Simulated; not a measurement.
# Co: what the fields show

```
Co
1.0
     2.48736    0.00000    0.00000
    -1.24368    2.15412    0.00000
     0.00000    0.00000    4.06329
Co
2
Direct
  0.33333 0.66667 0.74014
  0.66667 0.33333 0.25986
```

Space group P-3m1; a cell that goes back to a database of computed crystals (as listed there, or changed since), not necessarily the ambient phase; computed pressure about 35 GPa in this cell; spin-polarised.

All numbers below come from Kohn-Sham DFT of a periodic cell, r2SCAN50, built-in PAW.

Core electrons are frozen (PAW), and the valence fields are smoothed inside the atomic spheres.

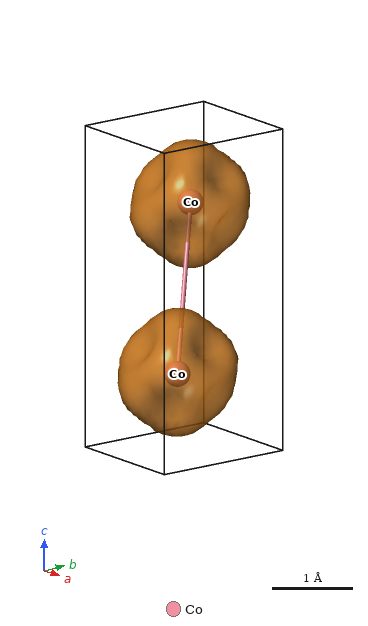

Figure 1. Isosurfaces of the spin density at +0.3 (orange) and −0.3 e/Å³ (purple), seen slightly off an axis. Sticks mark near contacts.

Q: Which atoms carry the moments, and with what signs?

A: The largest spin moments sit on Co: +2.3 μB (×2) in one cell of 2 atoms: parallel moments (a ferromagnetic arrangement) in this solution. The cell of the calculation (2 atoms) carries 4.1 μB of net spin moment. Only one sign reaches the isovalue.

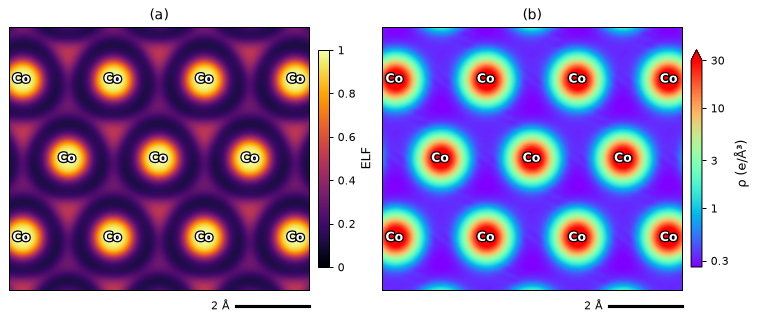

Figure 2. (a) electron localisation function; (b) valence pseudo-density on the (001) plane of the conventional cell.

Q: What does the map show?

A: The section cuts through Co sites. Co–Co (2.49 Å): the density is about 0.35 e/Å³ at the midpoint; the ELF is about 0.25 at the midpoint: no shared electron pair shows on this line. Between the atoms the lowest density in this plane is 0.26 e/Å³. The features right at Co lie inside the PAW spheres, where the map follows smoothed inner orbitals and isn't to be read closely.

Q: Does the calculation make it a metal, or give it a gap?

A: It is gapless in this calculation (a metal or semimetal).

A run of the r2SCAN50 single point behind this (2 atoms in its input) needed 2.8 min of wall time on 2 threads of Arm Neoverse V1, with a peak memory of 0.84 GiB. Command: `dft run input.yaml --threads 2 --pin off --max-ram 5632MiB --backend cpu --events-out ev --progress --plain --runs-dir out`. The host was shared, and the program was a development build.
